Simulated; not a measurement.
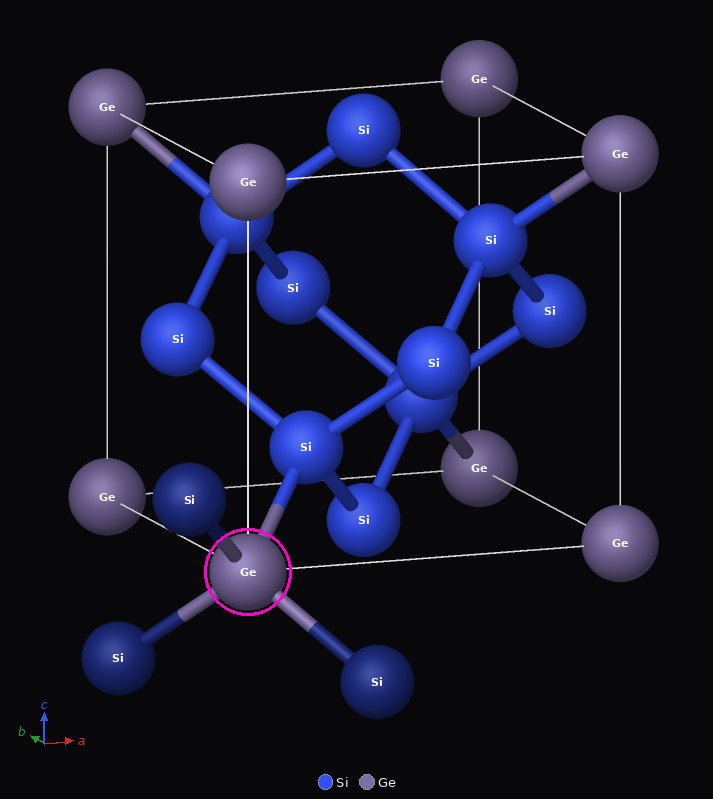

This ball-and-stick model is shown slightly off an axis. The edges of the conventional unit cell are marked. The neighbours of the ringed atom that lie outside the box are added in fainter colours.

Q: Count the atoms and give the formula.

A: Si₇Ge. The cell holds 7 Si, 1 Ge, counting shared atoms by their share.

Q: Identify the circled atom and its coordination.

A: It is the only germanium atom in the cell, bonded to four Si in a tetrahedral arrangement.

Q: Give the crystal system and centring.

A: Primitive cubic.

Q: How do the bonded atoms link up through the crystal?

A: The bonds build a three-dimensional framework.

The structure comes from a structure listed in the Materials Project. This is the structure after a relaxation with DFT r2SCAN, scalar-relativistic, plane waves, PAW.

Cost: the r2SCAN cell relaxation behind this (8 atoms in its input) took 43 s on one thread of Intel Xeon 6975P-C (Granite Rapids), with a peak memory of 0.72 GiB. The host was shared with other jobs. The program was a development build.
